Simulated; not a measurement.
System: TiO₂, space group I4_1/amd (No. 141).

Starting cell:
```yaml
crystal:
  lattice:
    - [-1.88481, 1.88481, 4.77673]
    - [1.88481, -1.88481, 4.77673]
    - [1.88481, 1.88481, -4.77673]
  atoms:
    - { symbol: Ti, position: [0.00000, 0.00000, 0.00000] }
    - { symbol: Ti, position: [0.75000, 0.25000, 0.50000] }
    - { symbol: O, position: [0.20750, 0.20750, 0.00000] }
    - { symbol: O, position: [0.95750, 0.45750, 0.50000] }
    - { symbol: O, position: [0.54250, 0.04250, 0.50000] }
    - { symbol: O, position: [0.79250, 0.79250, 0.00000] }
```

Calculation: perturbation theory at the zone centre of a relaxed insulator, optical modes (intensities summed over a level), dielectric tensors and Born charges, a negative frequency is imaginary, spin-unpolarised plane waves. Level: PBEsol.

- periodic directions: 3
- potentials: PAW
- wave cutoff: 420 eV
- k mesh: 8×8×8

Predict the infrared spectrum of the zone-centre phonons.

The strongest infrared line is at 227.6 cm⁻¹, followed by 417.9 (77 % of it) and 328.0 (54 % of it).

```csv
frequency (cm⁻¹),degeneracy,infrared ((debye/Å)²/amu)
133.7,2,0
168.9,2,0
227.6,2,147
328.0,1,78.9
372.8,1,0
417.9,2,113
489.7,1,0
511.9,1,0
537.2,1,0
618.2,2,0
```

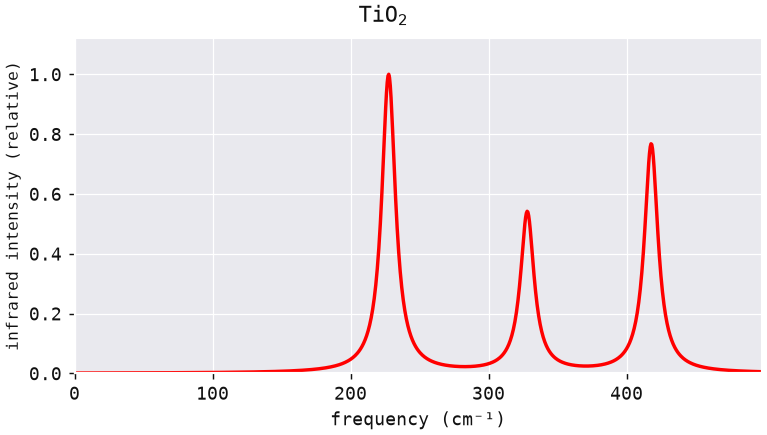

Lines are broadened by Lorentzians of 12 cm⁻¹ full width; the spectrum is scaled to its strongest line. These are zero-field (TO) frequencies; inactive modes don't show.

Caveats: empty bands loosely converged; reference bands not vouched for.
